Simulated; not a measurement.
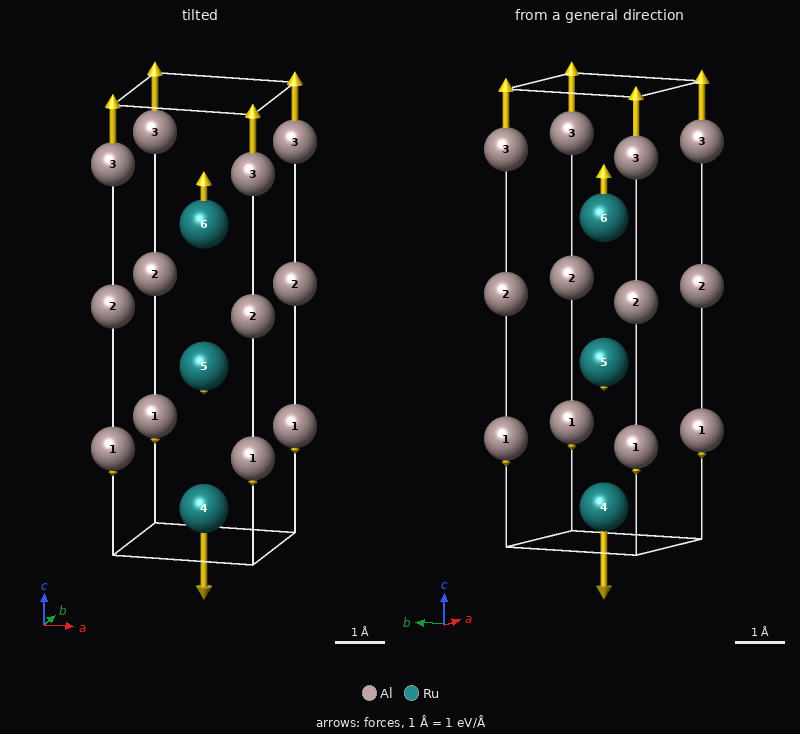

We look at a spheres-only model of the crystal slightly off an axis and from a general direction. The frame is the simulation cell; atoms at its boundary are shown with their periodic copies. The arrows are the computed forces on the atoms.

System: AlRu. Results below were computed with DFT PBE, scalar-relativistic, plane waves, PAW; the settings were 420 eV cutoff, the zone sampled with 20×20×7 points, Gaussian smearing of 0.15 eV, no spin polarisation.

> Are the atoms in equilibrium?

No. The atoms still feel forces of up to about 1.5 eV/Å, far above a usual threshold of 0.01 to 0.03 eV/Å.

> On which atom is the force largest?

Ru4, about 1.5 eV/Å.

It goes back to a structure as deposited in the Crystallography Open Database. The crystal was then opened or pressed together across a cut. It was run through an electronic-structure code as a DFT input.

Time and hardware: the PBE single point behind this (6 atoms in its input) took 24 s on 2 threads of Arm Neoverse V2, with a peak memory of 0.75 GiB. The host was shared, and the program was a development build.
